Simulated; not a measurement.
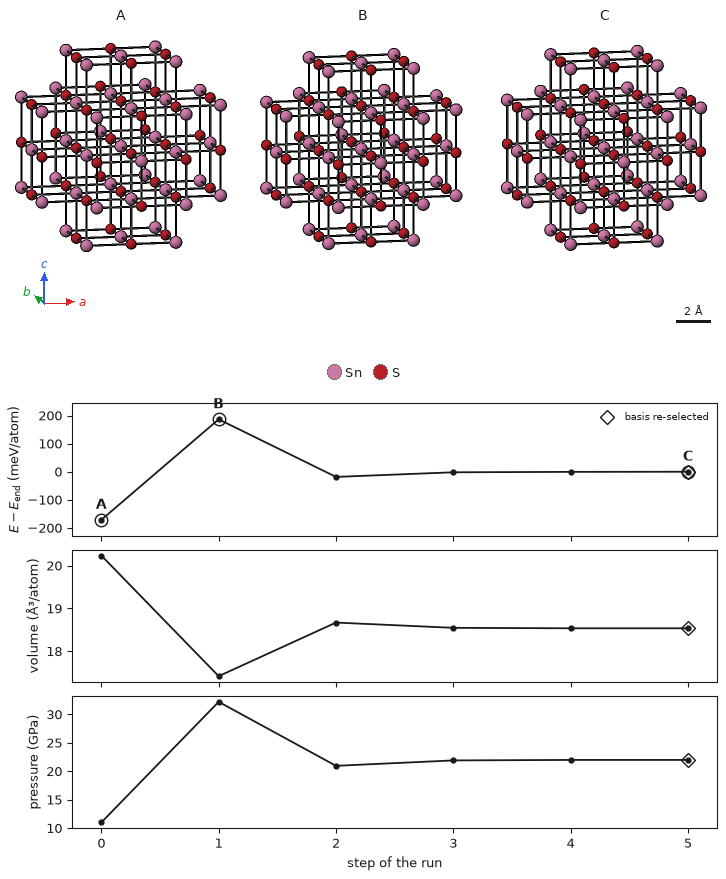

Frames of a relaxation of solid SnS (set up in Fm-3m), marked on the history of the run. Style: ball-and-stick. Shown: the conventional cell (4 times the calculation's cell), slightly off an axis. Lengths and directions refer to the drawn axes.

Case: relaxed at 22 GPa.

Level of theory: DFT LDA, scalar-relativistic, plane waves, PAW. (plane-wave cutoff 420 eV; k-point mesh 12 × 12 × 12; occupations fixed; target pressure 22 GPa; no spin polarisation; cell and atoms relaxed; force threshold 0.001 eV/Å; at most 60 steps)

What happens along the run?

Answer. After 4 accepted moves (5 points after the start) the energy has risen by 171 meV per atom. With the target pressure of 22 GPa, the enthalpy E + pV changes by −62.2 meV per atom. All forces vanish by symmetry, so only the cell relaxes. Pressure: 11.01 GPa at the start and 22.00 GPa at the end. The SCF was repeated once at an unchanged geometry on a basis and grid sized afresh for the cell, which shifted the energy by 0.5 meV per atom at most. No atom moves by more than 0.005 Å relative to the cell. The drawn cell changes as follows: a = b = c 5.450 → 5.293 Å (−2.9 %); the volume changes by −8.4 %. Some distances before and after: S–Sn 2.725 → 2.647 Å. The space group stays Fm-3m (No. 225). The run took 16 s on 1 thread of Intel(R) Xeon(R) Platinum 8175M CPU @ 2.50GHz (Skylake/Cascade Lake) (shared host), peak memory 0.4 GiB. From step 0 to 1: volume −13.9 %, energy +358 meV per atom. From step 1 to 5: volume +6.4 %, energy −187 meV per atom.

```json
{"step": "0", "E − E(0), meV/atom": "0.00", "pressure, GPa": "11.01", "volume, Å³/atom": "20.237", "note": ""}
{"step": "1", "E − E(0), meV/atom": "357.85", "pressure, GPa": "32.21", "volume, Å³/atom": "17.419", "note": ""}
{"step": "2", "E − E(0), meV/atom": "152.84", "pressure, GPa": "20.96", "volume, Å³/atom": "18.671", "note": ""}
{"step": "3", "E − E(0), meV/atom": "169.26", "pressure, GPa": "21.91", "volume, Å³/atom": "18.548", "note": ""}
{"step": "4", "E − E(0), meV/atom": "170.75", "pressure, GPa": "22.00", "volume, Å³/atom": "18.537", "note": ""}
{"step": "5", "E − E(0), meV/atom": "171.20", "pressure, GPa": "22.00", "volume, Å³/atom": "18.537", "note": "same geometry, new basis"}
```
